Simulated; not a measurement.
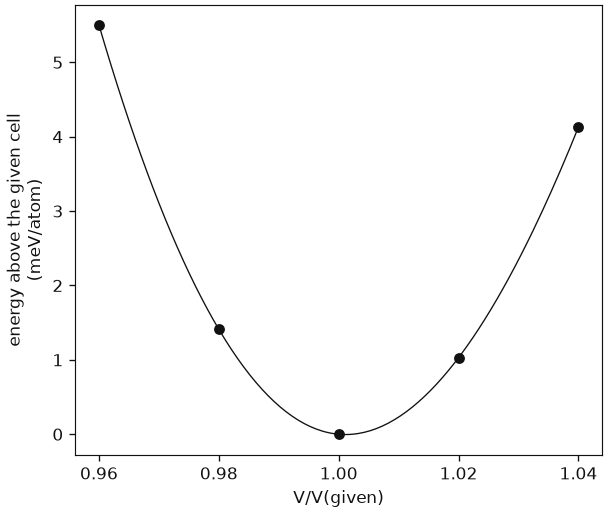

The plot gives the computed energy above the given cell against V/V(given).

Method: plane-wave density functional theory, PAW datasets, Gaussian smearing 0.05 eV: equation of state, the given zero-pressure cell scaled in volume with shape and atoms relaxed (as far as symmetry leaves them free). Level: revPBE with D3(BJ), no spin polarisation. The state reached is without moments.

Q: For which of these solids was it computed?
A. LaSi, Cmcm (No. 63), 24.2 Å³/atom
B. ZrSe₂, P-3m1 (No. 164), 23.4 Å³/atom
C. SbPd, P6_3/mmc (No. 194), 19.8 Å³/atom

A: B, ZrSe₂: energy above the given cell from 0.00 meV/atom to 5.50 meV/atom. The others give: LaSi, energy above the given cell from 0.00 meV/atom to 8.44 meV/atom; SbPd, energy above the given cell from 0.00 meV/atom to 13.82 meV/atom.

For LaSi, limits of the calculation: no spin-orbit coupling, which matters for these elements.

For SbPd, limits of the calculation: no spin-orbit coupling, which matters for these elements.

Run times: 15 of the runs behind this (inputs of 3 to 8 atoms) took 2.7 to 33 s of wall time each (median 3.7 s), on 4 to 8 threads of various Arm Neoverse and Intel Xeon processors. The hosts were shared with other jobs. The program was a development build.
